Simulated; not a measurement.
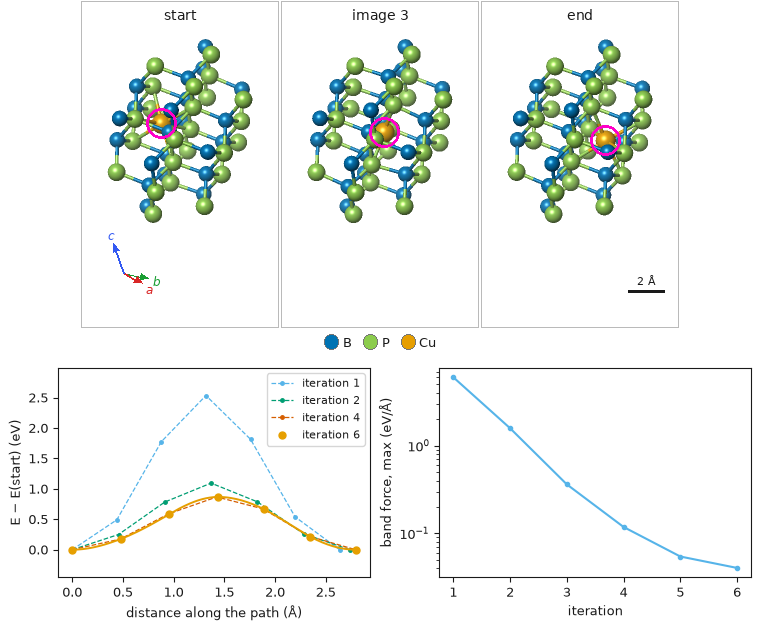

NEB run on a defect cell of composition CuB16P16 (33 atoms in the cell). Images are numbered from 0 (start) to 6 (end). The plot follows the band through its iterations. Style: ball-and-stick. Shown: the atoms within 4.9 Å of the middle of the path, from a free direction. The moving atom is ringed, with any periodic copies. Bonds to atoms that aren't drawn are left out.

Theory: DFT PBE, scalar-relativistic, plane waves, PAW. Settings: plane-wave cutoff 420 eV; k-point mesh 2 × 2 × 2; Gaussian smearing 0.02 eV; 5 movable images; climbing image.

Did the band converge, and can the barrier be trusted?

Answer. The run is converged, with reservations. The band converged in 6 iterations. The largest component of the band force went from 6 to 0.04 eV/Å. The climbing image converged on the top of the path. Its curvatures weren't checked. The first iteration put the highest image at 2.54 eV. The two ends have the same energy, and the highest point, image 3, lies 0.87 eV above the start.

Limits of the set-up: the k-point mesh is coarse for a cell with partly filled bands; the periodic images lie only 7.7 Å apart, so the values are limited by the cell's size.

A run of the PBE path search behind this (33 atoms in its input) needed 4.9 min of wall time on 4 threads of Arm Neoverse V1, with a peak memory of 2 GiB. Command: `dft run input.yaml --threads 4 --pin off --max-ram 10240MiB --backend cpu --events-out ev --progress --plain --runs-dir out`. The host was shared with other jobs. The program was a development build.
